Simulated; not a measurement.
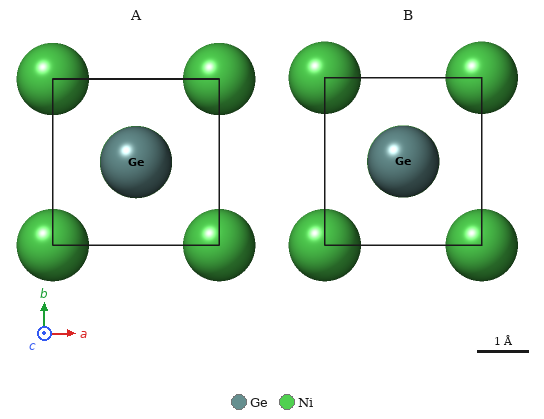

Two geometries of a crystal of NiGe (a generated structure, set up in Pmmn) (coarse preliminary run), drawn at one scale. One is the start of a relaxation, the other its converged end. The picture is a spheres-only view of the cell of the calculation, seen along the c axis.

These are results of DFT PBE, scalar-relativistic, plane waves, PAW, not measurements. Set-up: plane-wave cutoff 420 eV; k-point mesh 6 × 6 × 4; occupations gaussian; smearing width 0.1 eV; no spin polarisation; cell and atoms relaxed; force threshold 0.05 eV/Å; at most 60 steps.

**Which geometry has the lower energy?**

Structure A is the relaxed one. Case: Si → Ge on all its sites, cell and atoms relaxed. Over 3 accepted moves (4 points after the start) the energy falls by 33.0 meV per atom. The largest force component goes from 0.76 to 0.018 eV/Å. Pressure: 8.46 GPa at the start and −0.14 GPa at the end. The SCF was repeated once at an unchanged geometry on a basis and grid sized afresh for the cell, which shifted the energy by 0.4 meV per atom at most. The largest moves relative to the cell, 0.051 Å, are those of Ge atoms. Ni stays in place. Cell: a 3.132 → 3.321 Å (+6.0 %), b 3.340 → 3.315 Å (−0.8 %), c 4.828 → 4.867 Å (+0.8 %). Volume +6.1 %. Some distances before and after: Ge–Ge 2.745 → 2.856 Å, Ge–Ni 2.410 → 2.480 Å, Ge–Ni 2.459 → 2.496 Å, Ge–Ni 2.418 → 2.387 Å. Among the angles between lasting bonds that change: Ge–Ni–Ge 79.1° → 83.4°, Ge–Ni–Ge 137.3° → 140.1°, Ge–Ni–Ge 85.6° → 83.2°. The space group (tolerance 0.01 Å) goes from Pmmn (No. 59) to P4/nmm (No. 129). The run took 25 s on 1 thread of Arm Neoverse V2 (shared host), peak memory 0.38 GiB.

Limits of the set-up: an element that often carries a moment was run without spin polarisation.
